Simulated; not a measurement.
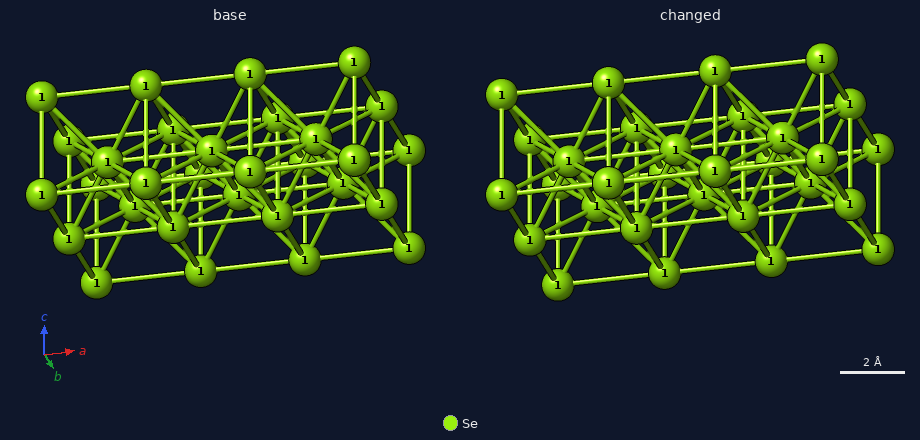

Left: a symmetric starting cell of Se. Right: the same structure after one change, at the same scale. A ball-and-stick model of the conventional cell (2 times the calculation's cell), repeated 3 × 2 × 1 with one cell outlined, seen from a free direction. Lengths and directions refer to the drawn axes.

Theory: DFT PBE, scalar-relativistic, plane waves, PAW. Set-up: plane-wave cutoff 420 eV; k-point mesh 18 × 18 × 18; occupations gaussian; smearing width 0.1 eV; no spin polarisation.

What was changed?

All lengths are scaled by +2.4 % (volume +7.5 %), the atoms keeping their fractional coordinates. No relaxation follows. The starting cell wasn't computed here and needn't be at equilibrium, so the pressure needn't be due to the change alone.

What does the change do?

The pressure is −2.8 GPa (not all of it need come from the change, since the unchanged cell can be under pressure at this level too). All forces vanish by symmetry. Some distances before and after: Se–Se 3.407 → 3.490 Å, Se–Se 2.950 → 3.022 Å. The space group stays Im-3m (No. 229).

Time and hardware: the PBE single point behind this took 7.7 s (wall time) on one thread (processor not recorded). The command was `dft run input.yaml --threads 1 --pin off --max-ram 1331MiB --backend cpu --events-out ev --progress --plain --runs-dir out`. The program was a development build.
